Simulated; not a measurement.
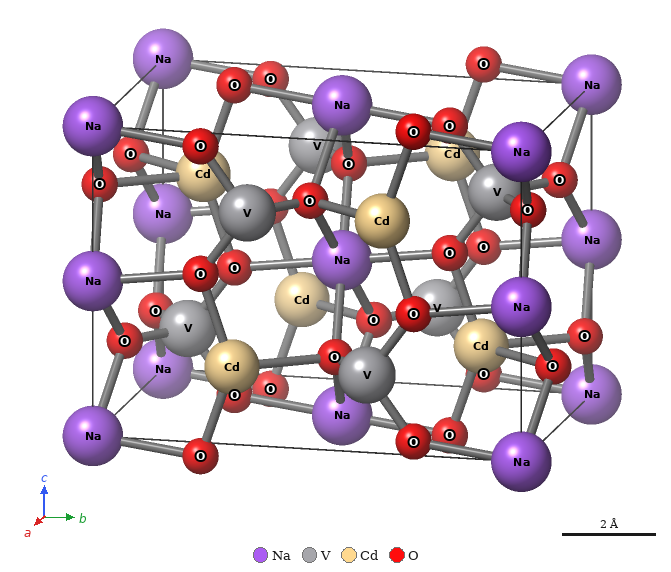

We look at a ball-and-stick model of the crystal slightly off an axis. The conventional unit cell is outlined; an atom on or near a face, edge or corner is repeated at each equivalent position.

The cell is given by a = 6.217 Å, b = 9.515 Å, c = 6.875 Å, α = 90.00°, β = 90.00°, γ = 90.00°.

The composition is NaVCdO₄.

> Which Bravais lattice does it have?

Base-centred orthorhombic.

> How is V coordinated?

Four O in a tetrahedral arrangement at about 1.7 Å. Some metal-metal contacts may not be counted.

> Describe the environment of the Cd atoms.

Each Cd has four O at about 2.1 to 2.4 Å. Some metal-metal contacts may not be counted.

> What kind of network do the bonds form?

With all bonds counted the structure is a three-dimensional framework. Leaving out the bonds to Na, what remains is VCdO4 chains along [001].

Provenance: a structure listed in the Materials Project. Earlier steps of the study may have refined or changed the cell and positions. It went into a calculation with the program.

At this level of theory the cell isn't at rest (force components up to 0.6 eV/Å), so its distances can differ from those at equilibrium, the more so the softer the solid.

The run behind this (14 atoms in its input) took 8.9 s of wall time on one thread of AMD EPYC 9R14 (Zen 4), with a peak memory of 0.59 GiB. The command was `dft run input.yaml --threads 1 --pin off --max-ram 3072MiB --backend cpu --events-out ev --progress --plain --runs-dir out`. The host was shared, so the time is rough. The program was a development build.
